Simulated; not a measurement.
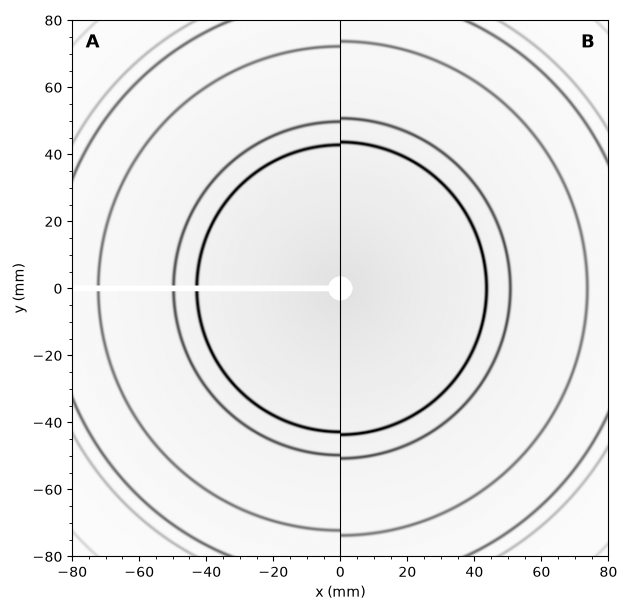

Simulated X-ray powder rings on a flat area detector normal to the beam: λ = 0.4959 Å, sample-to-detector distance 190 mm, axes in mm from the beam centre, for a fine-grained powder without texture. Kinematic intensities with B = 0.8 Å² for all atoms, without absorption; brightness goes as intensity to the power 0.6, clipped at the top. Reflections closer than the ring width show as one ring. The left and right halves show two different samples, each scaled to its strongest ring.

Both are Ir in Fm-3m, with cells of different size. Origins: A, coordinates from a relaxation with the program, DFT, revPBE, plane waves (420 eV) with PAW, scalar-relativistic; B, the geometry relaxed with DFT, LDA (PW92), plane waves (420 eV) with PAW, scalar-relativistic.

Q: Which half has the larger cell, and by how much?

A: Half A: the volume of B is 5.4 % smaller than that of A, and a larger cell draws the rings inwards on average.
A: a = 3.883 Å, b = 3.883 Å, c = 3.883 Å, α = 90.00°, β = 90.00°, γ = 90.00°; 111 at 42.8 mm (d = 2.24 Å), 200 at 49.8 mm (d = 1.942 Å), 220 at 72.2 mm (d = 1.373 Å).
B: a = 3.812 Å, b = 3.812 Å, c = 3.812 Å, α = 90.00°, β = 90.00°, γ = 90.00°; 111 at 43.7 mm (d = 2.20 Å), 200 at 50.7 mm (d = 1.906 Å), 220 at 73.7 mm (d = 1.348 Å).

Cost: of two timed runs behind this, the shorter took 4.6 s of wall time and the longer 9.5 s, on 2 to 4 threads (processor not recorded). For example: revPBE relaxation, 9.5 s on 2 threads. The program was a development build.
